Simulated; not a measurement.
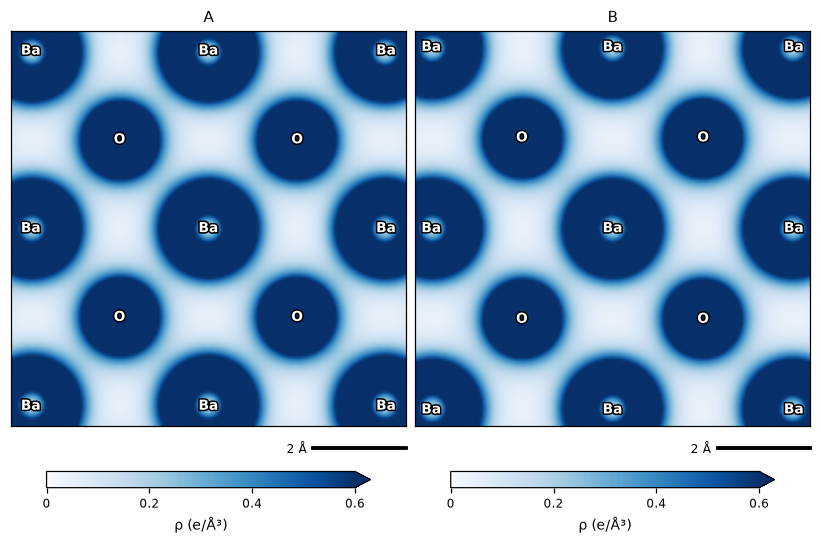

BaO. The valence electron density of two cells that differ in size, on the (110) plane of each (indices in the axes of the calculation cell), at one length scale and on one colour scale: B has 21.3 Å³ an atom and A 20.0.

The calculation used DFT r2SCAN, scalar-relativistic, plane waves, PAW.

The density is the valence pseudo-density of a PAW calculation; it isn't the true density close to the nuclei.

Question: What does the compression do to the bonding and the properties?

Answer: From the larger cell to the smaller, the shortest Ba–O contact goes from 2.77 to 2.72 Å, and the density at its midpoint from 0.22 to 0.25 e/Å³; the pressure goes from 0.0 to 5 GPa; the Kohn–Sham gap goes from 2.4 eV to 2.2 eV.

Of two timed runs behind this (r2SCAN single point; inputs of 2 atoms), the shorter took 1.6 s of wall time and the longer 8.4 s, on one thread of AMD EPYC 9R45 (Zen 5). The hosts were shared with other jobs. The program was a development build.
